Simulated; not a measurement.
```yaml
crystal:
  lattice:
    - [2.90280, 0.00000, 0.00000]
    - [-1.45140, 2.51389, 0.00000]
    - [0.00000, 0.00000, 12.17081]
  atoms:
    - { symbol: Ni, position: [0.00000, 0.00000, 0.50000] }
    - { symbol: Ni, position: [0.00000, 0.00000, 0.00000] }
    - { symbol: Ag, position: [0.66667, 0.33333, 0.75000] }
    - { symbol: Ag, position: [0.33333, 0.66667, 0.25000] }
    - { symbol: O, position: [0.33333, 0.66667, 0.42105] }
    - { symbol: O, position: [0.66667, 0.33333, 0.92105] }
    - { symbol: O, position: [0.66667, 0.33333, 0.57895] }
    - { symbol: O, position: [0.33333, 0.66667, 0.07895] }
```

Space group P6₃/mmc; a structure from a database of computed crystals, not necessarily the ambient phase; spin-polarised.

These are results of DFT PBEsol, scalar-relativistic, plane waves, PAW, not measurements.

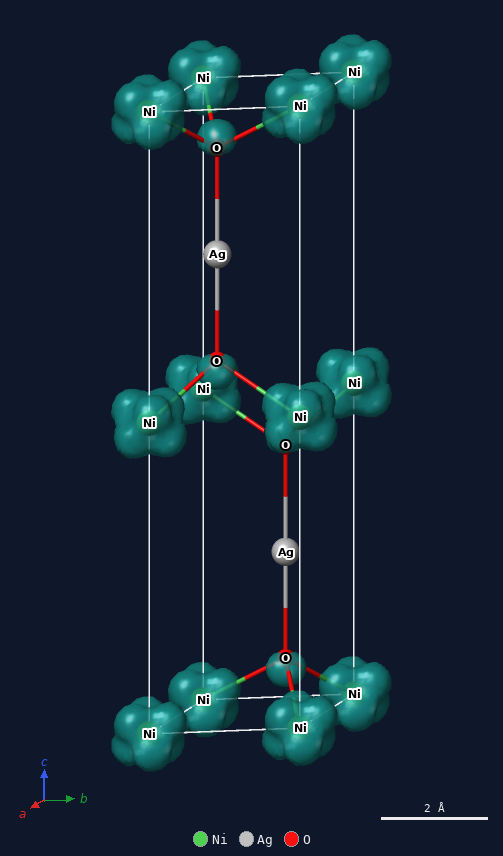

NiAgO₂. Isosurface of the magnetisation density (up minus down) at +0.08 e/Å³ (teal), seen at an oblique angle. Sticks mark near contacts.

### Describe the spin distribution.

The spin density sits on Ni: +0.6 μB (×2) in one cell of 8 atoms, with smaller moments on other sites: O (up to +0.07 μB): parallel moments (a ferromagnetic arrangement) in this solution. The cell of the calculation (8 atoms) carries 1.6 μB of net spin moment.

Time and hardware: a run of the calculation behind this (8 atoms in its input, 2 SCF iterations) took 1.8 min of wall time on 2 threads of Arm Neoverse V1, with a peak memory of 0.96 GiB. Launch command: `dft run input.yaml --threads 2 --pin off --max-ram 5120MiB --backend cpu --events-out ev --progress --plain --runs-dir out`. The host was shared, so the time is rough. The program was a development build.
